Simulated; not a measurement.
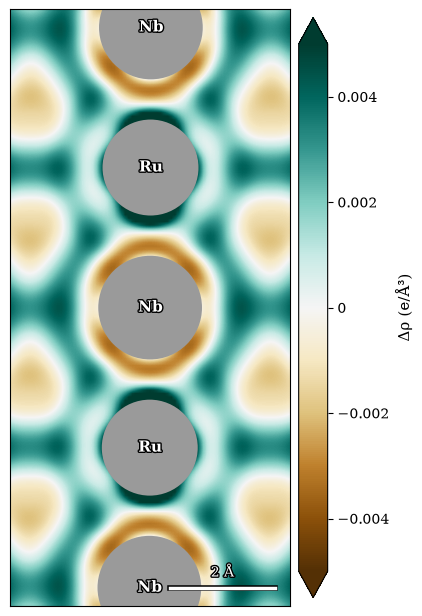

NbRu: difference of two self-consistent densities at the same geometry, ρ(r2SCAN) − ρ(PBE), on the (101) plane of the conventional cell. Grey discs cover the cores, where the PAW densities can't be compared. Cores are masked to 1.0 Å (Nb) and 0.9 Å (Ru).

Space group C2/m. The cell comes from a database of computed structures, not from a measurement.

Both runs: unnamed code, scalar-relativistic, plane waves and PAW, same cutoff, k-points and PAW files (made with PBE).

How does the change of level move the electrons?

Answer. Against PBE, and outside the masked cores, the largest gain lies at the edge of the masked core of Ru, and the largest loss lies at the edge of the masked core of Nb. Bader charges are Nb +0.77 and Ru −0.77 e with PBE and Nb +0.85 and Ru −0.85 e with r2SCAN. Among metals such charges hang on how the charge between the atoms is shared out. At this volume the pressure is −3 GPa with PBE and −6 GPa with r2SCAN.

Of two timed runs behind this (inputs of 2 atoms), the shorter took 27 s of wall time and the longer 38 s, on one thread of Arm Neoverse V1. The hosts were shared with other jobs. The program was a development build.
